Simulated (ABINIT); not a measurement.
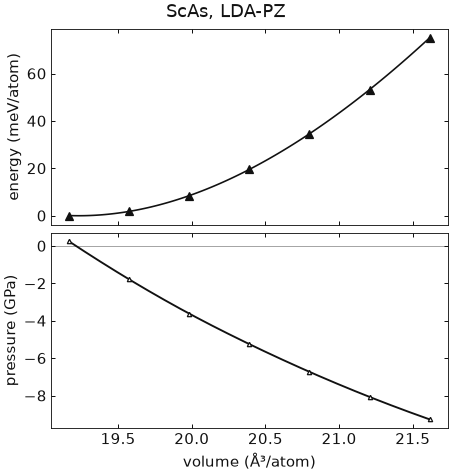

Caption: Energy and pressure against volume for ScAs, space group Fm-3m (No. 225).

A third-order Birch–Murnaghan fit gives V0 = 19.23 Å³/atom, B0 = 99 GPa and B′ = 3.9. The energy rises from 0.07 meV/atom at volume 19.17 Å³/atom to 75.11 meV/atom at 21.61 Å³/atom. The pressure falls from 0.24 GPa at volume 19.17 Å³/atom to −9.27 GPa at 21.61 Å³/atom, and changes sign near 19.22 Å³/atom.

How it was computed, with ABINIT 10.8.3: plane-wave DFT, no spin polarisation; energies at scaled volumes of the given cell, shape and fractions fixed, counted from the fit's minimum, third-order Birch-Murnaghan fit. Level: LDA-PZ.

```
         setting                      value
          k mesh                      8×8×8
     occupations                Fermi–Dirac
  smearing width                    0.05 eV
      potentials           JTH PAW LDA v2.0
     wave cutoff                   408.2 eV
program settings  ecut fine grid 816.342 eV
```

Cell as given: a = 3.864 Å, b = 3.864 Å, c = 3.864 Å, α = 60.00°, β = 60.00°, γ = 60.00°; 2 atoms.

Keep in mind: the fit and the printed pressures don't fully agree, or the minimum lies near the end of the range; pressures at fixed basis lie under the slope of the energies.

Run time: the LDA-PZ equation of state behind this (2 atoms in its input) took 78 s of wall time on one thread of Arm Neoverse V1. Launch command: `abinit run.abi > log 2>&1`. The host was shared with other jobs.
